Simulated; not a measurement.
# Geometry relaxation of ZrS2 (part 1 of 2)

The run: geometry relaxation of ZrS2 (slab, 6 atoms in the cell). Method and program: DFT PBE+D3(BJ), scalar-relativistic, plane waves, PAW, no spin polarisation.

The structure derives from an entry of the Crystallography Open Database. The input holds or restrains some coordinates. It belongs to a series of runs on one base structure; here: bilayer, upper layer shifted by (0.667, 0.333). Figures and captions count atoms from 1; the log counts them from 0 in places.

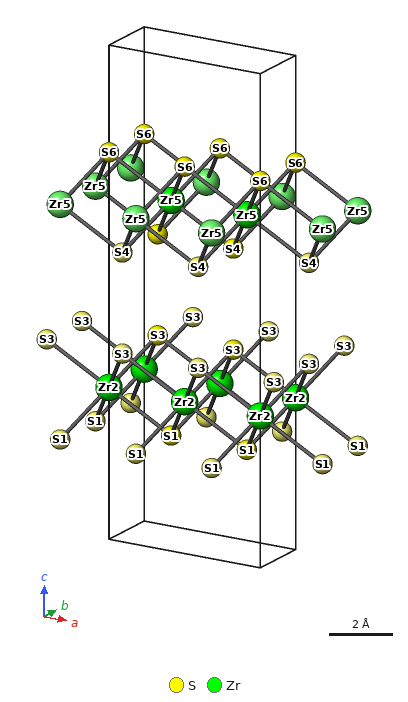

*The starting structure (ball-and-stick view of the 2 × 1 repeat of the cell, with the vacuum cut short, seen slightly off an axis; neighbours outside the cell are drawn fainter; atoms are numbered from 1 in the order of the input). An atom can appear more than once, as a periodic image.*

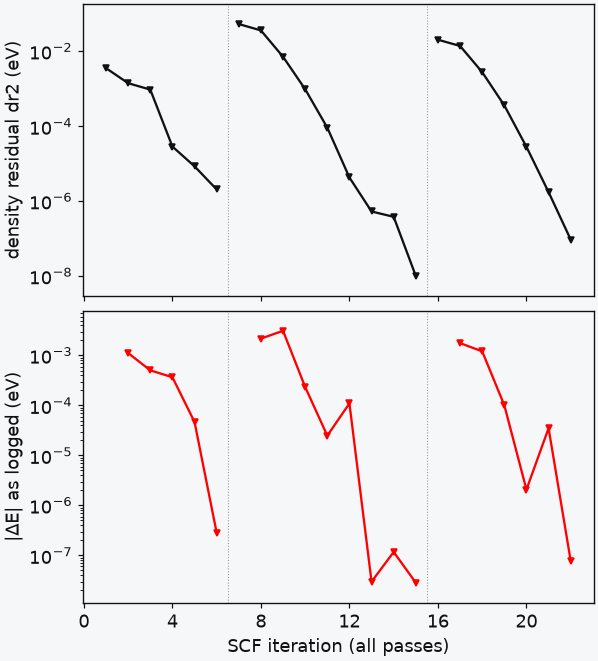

*Convergence of the self-consistent field: density residual dr2 and size of the energy change against the SCF iteration. The dotted lines part the SCF passes of the relaxation: geometry steps, rejected trials and re-solves on a re-selected basis.*

The passes take 6, 9 and 7 iterations.

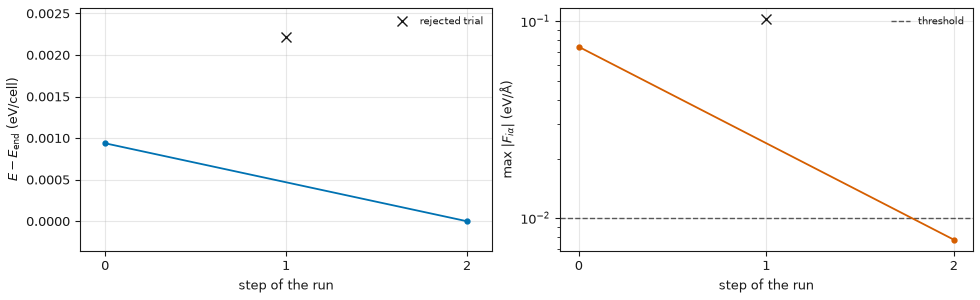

*Progress of the restrained relaxation, step by step (the first geometry is step 0 here and step 1 in the log).*

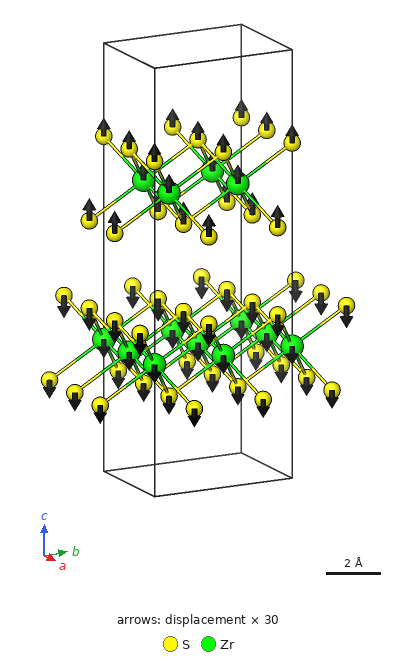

*The starting structure with the displacements as black arrows, magnified 30 times (ball-and-stick view of the 2 × 2 repeat of the cell, with the vacuum cut short, with bonded neighbours outside it, seen slightly off an axis).*

The largest moves, 0.029 Å, are those of S3 and S4. By element the largest moves are S 0.029 Å, Zr 0.024 Å. The cell doesn't change. After 2 geometry steps the energy has fallen by 0.9 meV per cell of the calculation. Largest force component: 0.074 eV/Å at the start, 0.0078 eV/Å at the end. The line search rejected the trial step at point 1 (counted from 0) and went back. (Atoms are counted from 1 in the order of the input.)

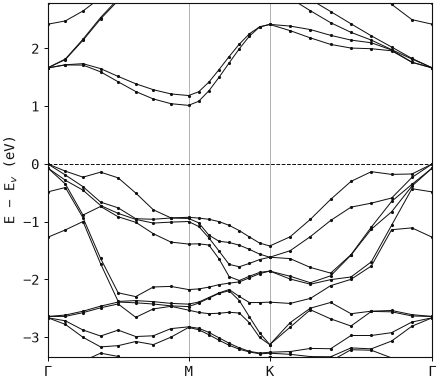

*Band structure along Γ–M–K–Γ, with energies from the valence-band top.*

There is a gap of 1.01 eV on this path, indirect, from Γ to M.

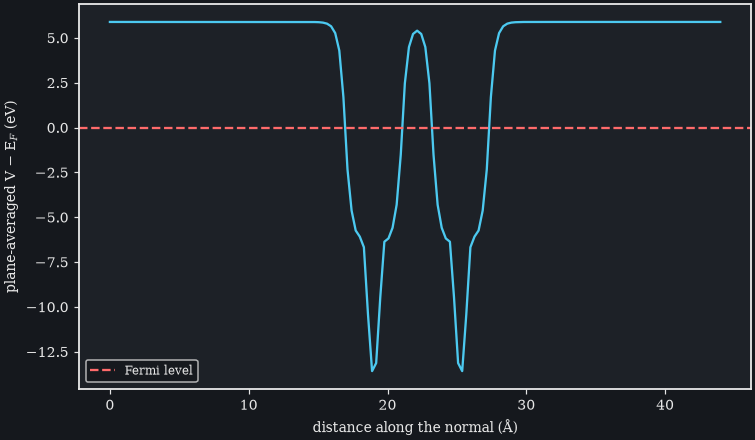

*Plane average of the electrostatic potential energy of an electron across the cell, from the Fermi level.*

The vacuum level lies 5.89 eV above the Fermi level.

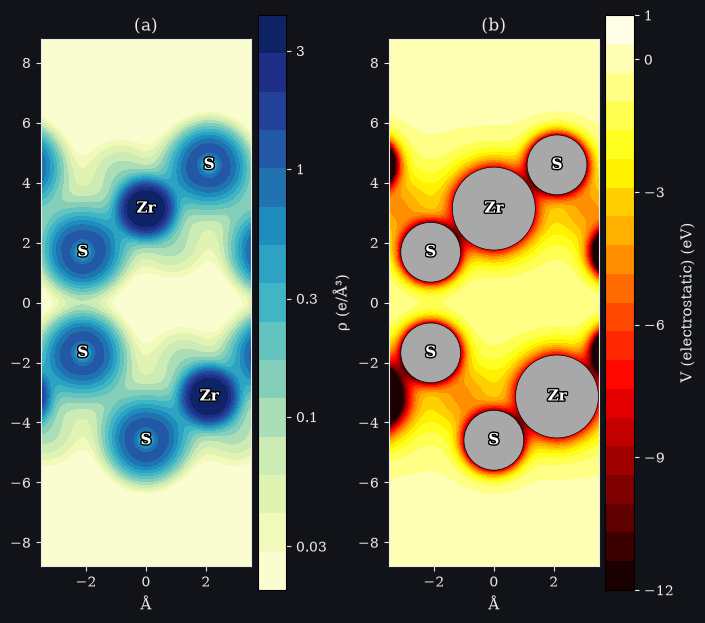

*(a) valence pseudo-density; (b) electrostatic potential energy of an electron on the (110) plane of the calculation cell, a cut from vacuum to vacuum. Grey discs, where drawn, cover atomic cores.*

Zr–S (2.56 Å): ρ is about 0.44 e/Å³ halfway. The density dies away to nearly zero in the vacuum. The plotted fields are those of the smooth pseudo-waves, so they aren't physical inside the PAW spheres.

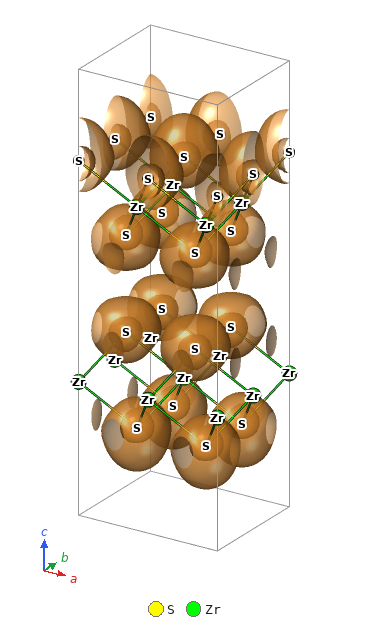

*Isosurface of the electron localisation function at 0.75 (orange), seen slightly off an axis. Core shells and regions of very low density are left out. Sticks mark near contacts.*

Values along some short contacts: Zr–S (2.56 Å): the ELF is about 0.40 at the midpoint.

The input that produced these results follows, with the program's output.

### Input
```yaml
crystal:
  lattice:
    - [3.6481572915, 0.0, 0.0]
    - [-1.8240786457, 3.1593968914, 0.0]
    - [0.0, 0.0, 44.2705330929]
  atoms:
    - { symbol: S, position: [0.6666666667, 0.3333333333, 0.3968245252] }
    - { symbol: Zr, position: [0.0, 0.0, 0.4297768421] }
    - { symbol: S, position: [0.3333333333, 0.6666666667, 0.462729159] }
    - { symbol: S, position: [0.3333333333, 0.6666666667, 0.537270841] }
    - { symbol: Zr, position: [0.6666666667, 0.3333333333, 0.5702231579] }
    - { symbol: S, position: [0.0, 0.0, 0.6031754748] }
  periodic: [true, true, false]
basis:
  ecutwfc: 420
kpoints:
  mp_grid: { grid: [12, 12, 1] }
  band_path:
    path:
      - [0, 0, 0]
      - [0.5, 0, 0]
      - [0.3333333333333, 0.3333333333333, 0]
      - [0, 0, 0]
    npoints: 8
hamiltonian:
  xc: pbe
  dispersion: d3bj
scf:
  occupations: { method: gaussian, width: 0.02 }
output:
  forces: true
  stress: true
  eigenvalues: true
  write_density: true
  write_potential: true
  elf: true
  volumetric_format: npy
relax:
  adjacent_minimum: "off"
  f_tol: 0.01
  max_steps: 50
  constraints: [{ sites: [0, 3], fix: xy }]
```

Launched with:
```bash
dft run input.yaml --threads 2 --pin off --max-ram 5120MiB --backend cpu --events-out ev --progress --plain --runs-dir out
```

### Output
```
Warning: crystal.symmetry: narrowed to the stabiliser of the relax constraints — unitary ops 12 → 6; lowered at sites 0, 2, 3, 5 (the operations that carried what is held of a site onto what its image site leaves free; the constrained walk keeps no symmetry that its constraints do not admit)
Warning: output.stress: scf.convergence.dr2_threshold = 1e-7 eV (the SCF's general default) is looser than the 6e-10 eV advised for a printed stress (1e-10 eV for each atom of the cell: 6). What an SCF threshold leaves in a stress goes as its square root, and in the free energy as the threshold itself, and one threshold admits the most on a small cell: of the crystals measured, under no hybrid functional and no lock of the moments, on runs that ended without the residual-converged pass, on stresses that held no estimate of that error, the worst erred by over 100 MPa in a component at 1e-7 eV an atom and by under 5 at 1e-10. Every solve of this run answers to scf.convergence.dr2_threshold, and the tensor of one is reported: a single SCF on the reported geometry and on this run's grids (its basis.xc_grid and basis.ecutrho_ratio typed), with scf.convergence.dr2_threshold at 6e-10 eV or tighter, prints it and tightens no other solve. Else set scf.convergence.dr2_threshold to 6e-10 eV or tighter. The threshold is an SCF's pass mark: one that does not reach it within its budget of iterations ends unconverged, or closes short of it on a stop that the run arms, and scf.convergence.dr2_threshold's page says what that costs each kind of run
Engine: dft, x86_64-unknown-linux-gnu
Pseudopotentials: kind: paw
Pseudopotential: S, paw, valence charge 6, recommended cutoff 420 eV (normal), S.paw
Pseudopotential: Zr, paw, valence charge 12, recommended cutoff 420 eV (normal), Zr.paw
Functional definition: PBE
  parameter kappa = 0.804
  parameter beta = 0.06672455060314922
  exchange = pbe_x(kappa = kappa, mu = beta*pi^2/3)
  correlation = pbe_c(beta = beta)
Crystal: 6 atoms, lattice volume = 510.261 Å³
Basis set: ecut = 420 eV, 9819 PW (Γ), exchange–correlation on 50×50×600 points (8 copies of the dense FFT grid, shifted against one another)
Bands: 30, of which v1, the nominal top of the filled ones, is band 24 counted from 1 (23 counted from 0)
Symmetry: 6 space group operations
k-points: 19 of 144 (time reversal used)
Non-local potential: S, projectors of the file, l = 0: 2, l = 1: 2, l = 2: 2
Non-local potential: Zr, projectors of the file, l = 0: 3, l = 1: 2, l = 2: 2, l = 3: 2
PAW form: soft (Blöchl's): semilocal exchange-correlation on the pseudo side does not see the compensation charge
PAW one-centre angular grid: S, 110 points (default); XC on 64 Gauss nodes
PAW one-centre angular grid: Zr, 590 points (default); XC on 64 Gauss nodes
Initial density: superposition of atomic densities (neutral atoms: chi_scale 0, normalization atom), corrected by the library's trained network
Initial wavefunctions: pseudopotential atomic-orbital guess
Functional: x = pbe(κ = 0.804, μ = 0.2195149727645171), c = pbe(β = 0.06672455060314922)
SCF iter   1: F=—  HF=-11986.942012 eV  |F-HF|=—  |Δ(HF+E_count)|=         —  Δρ=7.09e-4  dr2=3.55e-3  ethr=1.77e-3  ⟨swp⟩=12.2  Hψ=3871  notcnv=0
preconditioner: auto → Resta (q_TF=auto, 1.840 Å⁻¹)  ε∞=2.7  [insulator: Δε(μ)=0.989 eV  Ē_g=7.227 eV  σ=0.020 eV  W_gap=1.00  n_scr=24 (ndim 8)  ℏωp=9.3 eV  f_vac=0.711  D(μ)=0.00/eV (n_scr^D=0)  ε∞_Penn≈2.7  vacuum switching on, ρ_ref=3.8e-3 e/Å³]
SCF iter   2: F=—  HF=-11986.940895 eV  |F-HF|=—  |Δ(HF+E_count)|=   1.12e-3  Δρ=3.77e-4  dr2=1.41e-3  ethr=7.40e-6  ⟨swp⟩=3.4  Hψ=1635  notcnv=0  defer=35
SCF iter   3: F=—  HF=-11986.941400 eV  |F-HF|=—  |Δ(HF+E_count)|=   5.05e-4  Δρ=2.25e-4  dr2=9.51e-4  ethr=2.94e-6  ⟨swp⟩=3.1  Hψ=1002  notcnv=0  defer=35
SCF iter   4: F=—  HF=-11986.941767 eV  |F-HF|=—  |Δ(HF+E_count)|=   3.67e-4  Δρ=5.76e-5  dr2=2.87e-5  ethr=1.98e-6  ⟨swp⟩=2.1  Hψ=730  notcnv=0  defer=35
SCF iter   5: F=—  HF=-11986.941814 eV  |F-HF|=—  |Δ(HF+E_count)|=   4.67e-5  Δρ=3.01e-5  dr2=8.52e-6  ethr=5.98e-8  ⟨swp⟩=3.3  Hψ=1214  notcnv=0  defer=35
SCF iter   6: F=-11986.941813 eV  HF=-11986.941814 eV  |F-HF|=4.13e-7  |Δ(HF+E_count)|=   2.84e-7  Δρ=1.22e-5  dr2=2.06e-6  ethr=5.21e-9  ⟨swp⟩=22.9  Hψ=7191  notcnv=0
SCF 1 converged in 6 iterations: F = -11986.941813 eV  dr2 = 2.06e-6
  greatest PAW one-centre occupation: 0.995 electrons in one spin orbital (limit 2), on the Zr atom at site 4 (counted from 0), in its partial waves of l = 0
relax step   1: F+E_penalty+E_count = -11986.94181343 eV  Δ(F+E_penalty+E_count) = +0.000e0 eV  max|allowed force component| = 7.421e-2 eV/Å  Δτ_max = 0.0000 Å  (6 SCF iters, dr2 threshold 2.50e-6 eV, accepted)
Initial density: handed on by an earlier stage of this run
Initial wavefunctions: those handed on with the density
iter 1 solved again at ethr=1.12e-4 eV; its pass at ethr=3.10e-3 eV (dr2=5.36e-2 eV) is discarded
```

Timing: the PBE+D3(BJ) relaxation behind this (6 atoms in its input) took 56 s (wall time) on 2 threads of Intel Xeon Platinum 8259CL (Skylake/Cascade Lake), with a peak memory of 0.83 GiB. The host was shared, so the time is rough. The program was a development build.
